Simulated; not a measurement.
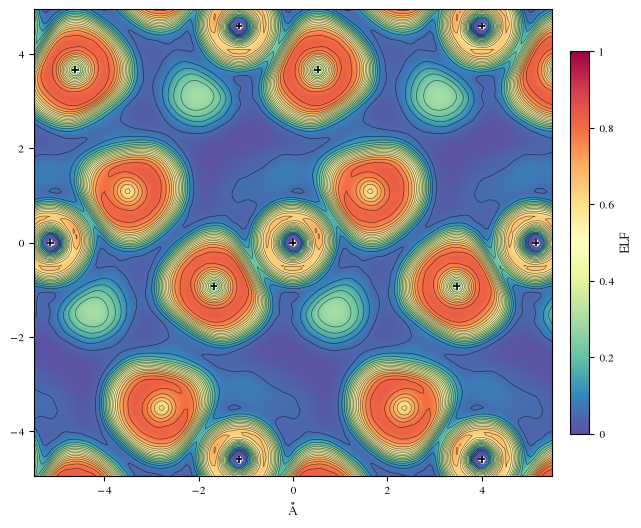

The ELF on a plane through atoms (crosses mark nuclei in the plane).

Method: DFT, PBE, plane-wave PAW, default files, scalar-relativistic, frozen cores.

Candidates:
A. TaNO, a = 4.96 Å, b = 5.02 Å, c = 5.17 Å, α = 90.00°, β = 99.80°, γ = 90.00°. Space group P2₁/c; computed pressure about 9 GPa in this cell.
B. TiO₂, a = 5.14 Å, b = 9.18 Å, c = 5.45 Å, α = 90.00°, β = 90.00°, γ = 90.00°. Space group Pbca; computed pressure about 5 GPa in this cell; computed without spin polarisation.
C. WO₃, a = 7.30 Å, b = 7.30 Å, c = 3.90 Å, α = 90.00°, β = 90.00°, γ = 120.00°. Space group P6/mmm; computed pressure about 3 GPa in this cell.

### Which system is this?

Candidate B: TiO₂ on the (001) plane of the conventional cell, which holds Ti and O. Ti–O (1.92 Å): the ELF peaks at about 0.85 in the valence shell of O, 0.6 Å from its nucleus, and is about 0.25 at the midpoint; no shared electron pair shows on this line.

Run times: 3 timed runs behind this (inputs of 12 to 24 atoms) took 18 s to 3 min of wall time each, on 1 to 4 threads of Intel Xeon 6975P-C (Granite Rapids) or Intel Xeon Platinum 8259CL (Skylake/Cascade Lake). The hosts were shared with other jobs. The program was a development build.
